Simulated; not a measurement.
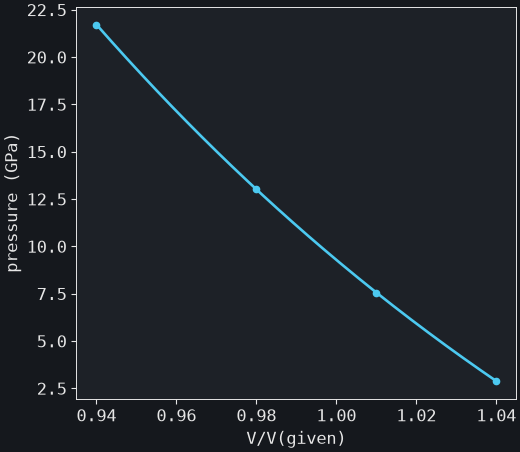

The figure shows the pressure against V/V(given) for MoS₂, space group R3m (No. 160).

Starting cell:
```cif
data_structure
_symmetry_space_group_name_H-M 'P 1'
_symmetry_Int_Tables_number 1
_cell_length_a 6.3898
_cell_length_b 6.3898
_cell_length_c 6.3898
_cell_angle_alpha 28.660
_cell_angle_beta 28.660
_cell_angle_gamma 28.660
_cell_volume 53.05
loop_
_atom_site_label
_atom_site_type_symbol
_atom_site_fract_x
_atom_site_fract_y
_atom_site_fract_z
_atom_site_occupancy
Mo1 Mo 0.00000 0.00000 0.00000 1
S1 S 0.74840 0.74840 0.74840 1
S2 S 0.58490 0.58490 0.58490 1
```

Computed with an electronic-structure code: periodic Kohn-Sham DFT of a crystal at fixed atoms, scaled to the stated factor times the given cell; pressure positive in compression. Level: PBE.

method all-electron PAW; relativity scalar; k mesh 13×13×13; occupations Fermi–Dirac; smearing width 0.05 eV; nucleus Gaussian.

V(given) is 17.68 Å³/atom.

From this curve and the settings, what does the calculation give for the largest field gradient Vzz at the same points?

The largest field gradient Vzz rises from −9.747 1e21 V/m² at V/V(given) 0.94 to −8.675 1e21 V/m² at 1.04.

| V/V(given) | largest field gradient Vzz (1e21 V/m²) |
| --- | --- |
| 0.94 | −9.747 |
| 0.98 | −9.298 |
| 1.01 | −8.978 |
| 1.04 | −8.675 |

Note: field gradient without spin-orbit coupling on heavy atoms; the volumes run don't bracket the minimum of the energy, so any equilibrium value is extrapolated; the atomic fractions, and in a volume scan the shape, are frozen while scaling, which makes layered, chain and framework solids too stiff.

Time and hardware: 4 timed runs behind this (inputs of 3 atoms) took 48 to 56 s of wall time each, on one thread of Intel Xeon Platinum 8488C (Sapphire Rapids). Launch command: `dft run input.yaml --threads 1 --pin off --max-ram 4096MiB --backend cpu --events-out ev --progress --plain --runs-dir out`. The hosts were shared with other jobs. The program was a development build.
